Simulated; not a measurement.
**B3N4: geometry relaxation (part 4 of 4)**

The same run, continued: B3N4 (slab, 7 atoms in the cell); DFT PBE+D3(BJ), scalar-relativistic, plane waves, PAW, spin-polarised; cutoff 420 eV, 12×12×1 k-mesh, Gaussian smearing of 0.05 eV, collinear spins. The structure derives from a Materials Project entry. The input holds or restrains some coordinates. It belongs to a series of runs on one base structure; here: N put at a bridge B-N site.

Geometry of the input (Å; fractional positions):
```
2.5052  0.0000  0.0000
1.2501  2.1710  0.0000
0.0000  0.0000  25.6790
B  0.4999  0.4999  0.3310
N  0.8334  0.8334  0.3310
B  0.9999  0.9999  0.4611
N  0.3334  0.3334  0.4611
B  0.4999  0.4999  0.5911
N  0.8334  0.8334  0.5911
N  0.6667  0.6667  0.6448
```

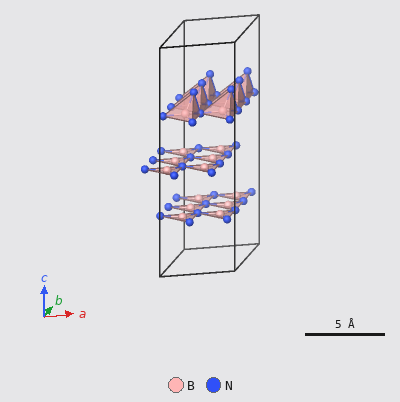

Figure 1. The geometry at step 16 of the log (polyhedral view of the 2 × 3 repeat of the cell, with the vacuum cut short, seen slightly off an axis; polyhedra are completed across the faces of the cell).

Key numbers

```json
{"quantity": "outcome", "value": "converged under the restraints of the input"}
{"quantity": "electrons treated", "value": "29"}
{"quantity": "free energy", "value": "−2007.1982 eV"}
{"quantity": "work function, top face", "value": "7.49 eV"}
{"quantity": "work function, bottom face", "value": "4.28 eV"}
{"quantity": "Fermi energy", "value": "−0.558 eV"}
{"quantity": "gap on the k-point mesh", "value": "none (metallic)"}
{"quantity": "net moment of the cell", "value": "0.14 μB"}
{"quantity": "integrated absolute moment", "value": "0.15 μB"}
{"quantity": "final volume", "value": "139.66 Å³"}
{"quantity": "work function (upper face)", "value": "7.49 eV"}
{"quantity": "largest force (length of the vector) at the end, held atoms and coordinates included", "value": "0.030 eV/Å"}
{"quantity": "wall time", "value": "17 min"}
{"quantity": "peak memory", "value": "0.51 GiB"}
```

Remarks

The electronic state found may not be the lowest one. Notes on the run: a screening estimate came out negative during mixing; starting moments were lost or changed; the exchange-correlation potential is rough where the density is thin.

Hardware used: one thread of Arm Neoverse V2. The host was shared, and the program was a development build.
